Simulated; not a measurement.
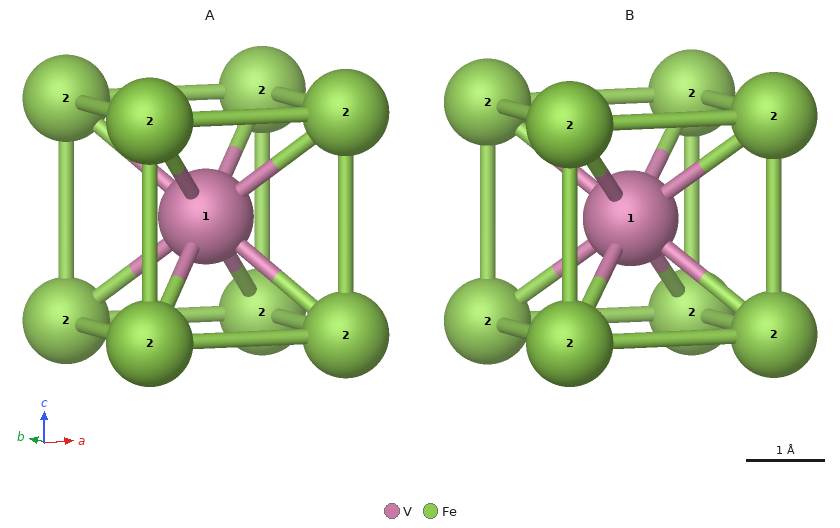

Two geometries of a crystal of VFe (set up in Pm-3m): one is the relaxed structure, the other was perturbed away from it. A ball-and-stick model of the cell of the calculation, seen slightly off an axis.

Level of theory: DFT PBEsol, scalar-relativistic, plane waves, PAW. (plane-wave cutoff 420 eV; k-point mesh 14 × 14 × 14; occupations gaussian; smearing width 0.1 eV; collinear spin)

> Which one is perturbed?

Structure A is the perturbed one. Uniaxial strain along a, −4.0 %, is applied. The b and c axes and the atoms are relaxed. Energy change: +7.3 meV per atom. The pressure goes from 0.0 to 1.9 GPa. The principal stresses (compression positive) are 5.6 GPa along a and none across it. The absolute magnetisation per cell goes from 1.12 to 0.97 μB (net moment 0.77 and 0.72 μB). The volume changes by −0.9 %, with a 2.839 → 2.725 Å (−4.0 %), b = c 2.839 → 2.884 Å (+1.6 %). No atom moves by more than 0.005 Å relative to the cell. Among the bonded contacts that change: V–V 2.839 → 2.725 to 2.884 Å, Fe–Fe 2.839 → 2.725 to 2.884 Å, Fe–V 2.459 → 2.453 Å. The space group (tolerance 0.01 Å) goes from Pm-3m (No. 221) to P4/mmm (No. 123).

Wall time of the runs with 2 atoms in the input, where recorded: PBEsol single point, 21 s; PBEsol cell relaxation, 63 s. They ran on one thread (processor not recorded). Each time covers all that its run computed. The program was a development build.
